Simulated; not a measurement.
TaC

Input

```
crystal:
  lattice:
    - [0.0, 2.223, 2.223]
    - [2.223, 0.0, 2.223]
    - [2.223, 2.223, 0.0]
  atoms:
    - { symbol: Ta, position: [0.0, 0.0, 0.0] }
    - { symbol: C, position: [0.5, 0.5, 0.5] }
hamiltonian:
  xc: { exchange: pbe, correlation: pbe, exx: { coeff: 0.25, omega: 0.3 } }
  pseudopotentials: { kind: paw }
kpoints:
  mp_grid: { grid: [5, 5, 5] }
scf:
  occupations: { method: fermi_dirac, width: 0.05 }
output:
  forces: true
  stress: true
  write_density: true
  write_potential: true
  elf: true
  volumetric_format: npy
relax:
  f_tol: 0.01
  max_steps: 40
  cell: { stress_tol: 0.05 }
```

Command:

```sh
dft run input.yaml --threads 2 --pin off --max-ram 5632MiB --backend cpu --events-out ev --progress --plain --runs-dir out
```

Below, planes, directions and counts refer to the conventional cell (a = 4.45 Å, b = 4.45 Å, c = 4.45 Å, α = 90.00°, β = 90.00°, γ = 90.00°).

The fields are those of the relaxed geometry.

Space group Fm-3m.

Theory: Kohn-Sham DFT of a periodic cell, HSE03, built-in PAW.

In a PAW calculation such maps are meaningful between the atoms, not at the nuclei.

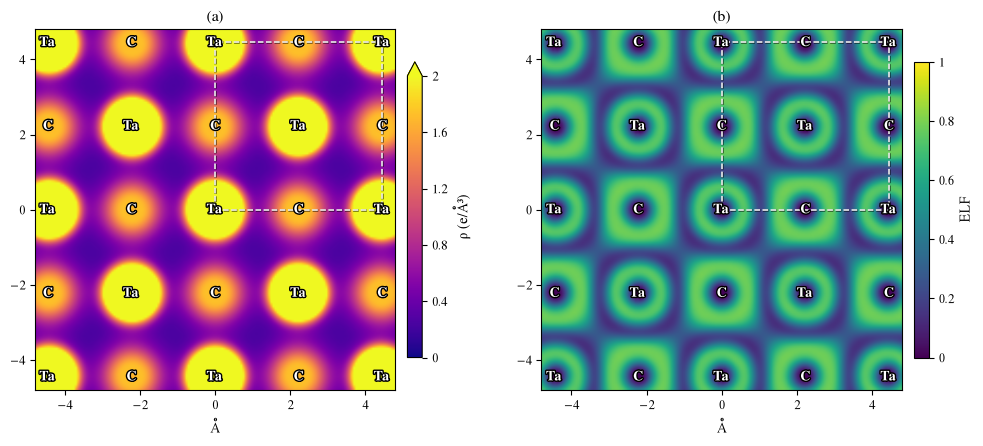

Figure 1. (a) valence pseudo-density; (b) ELF on the (010) plane of the conventional cell.

> Interpret the plot.

The section cuts through Ta and C sites. Ta–C (2.23 Å): the density is about 0.58 e/Å³ at the midpoint; the ELF peaks at about 0.75 in the valence shell of C, 0.7 Å from its nucleus, and is about 0.25 at the midpoint. Between the atoms the lowest density in this plane is 0.25 e/Å³. The features right at Ta lie inside the PAW spheres, where the map follows smoothed inner orbitals and isn't to be read closely.

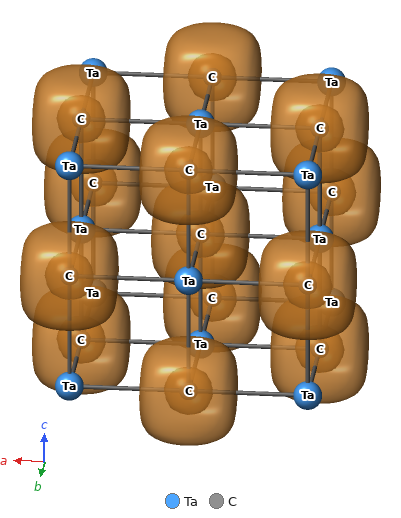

Figure 2. Isosurface of the ELF at 0.6 (orange), seen at an oblique angle. Core shells and regions of very low density are left out. Sticks mark near contacts.

> What do the ELF domains correspond to?

The ELF exceeds this value in four regions wrapped around C (the valence shell of each), counted in one cell of 8 atoms. Regions shared between cells count once.

> Does the calculation give a band gap?

It has no gap at the Fermi level in this calculation.

Run time: the HSE03 cell relaxation behind this (2 atoms in its input) took 25 s (wall time) on 2 threads of Arm Neoverse V1, with a peak memory of 0.62 GiB. The host was shared with other jobs. The program was a development build.
